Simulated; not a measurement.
Here is a crystal structure:

Space group Fm-3m (No. 225). a = 5.105 Å, b = 5.105 Å, c = 5.105 Å, α = 90.00°, β = 90.00°, γ = 90.00°
| atom | site | symmetry | x | y | z |
| --- | --- | --- | --- | --- | --- |
| Sr | 4a | m-3m | 0.0000 | 0.0000 | 0.0000 |
| O | 4b | m-3m | 0.5000 | 0.0000 | 0.0000 |

> What does this file describe?

It has the composition SrO. It belongs to space group Fm-3m (No. 225) and has a face-centred cubic lattice. It adopts the structure known as rock salt (NaCl type). It has 8 atoms to the cell (4 Sr, 4 O). Sr is linked to six O in an octahedral arrangement at 2.55 Å. O bonds to six Sr in an octahedral arrangement at 2.55 Å. The bonds build a three-dimensional framework.

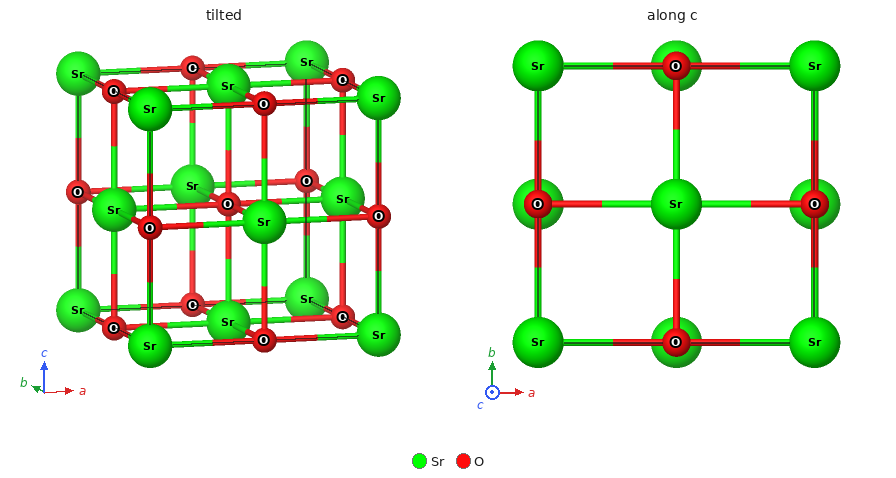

Crystal structure, ball-and-stick style, seen slightly off an axis and along the c axis. The edges of the conventional unit cell are marked.

Starting structure: a structure as deposited in the Crystallography Open Database. The cell was then strained or its atoms displaced on purpose. It was the input of a calculation with the program.

The run behind this (2 atoms in its input) took 2.9 s on one thread of Arm Neoverse V2, with a peak memory of 0.35 GiB. Command: `dft run input.yaml --threads 1 --pin off --max-ram 3072MiB --backend cpu --events-out ev --progress --plain --runs-dir out`. The host was shared, so the time is rough. The program was a development build.
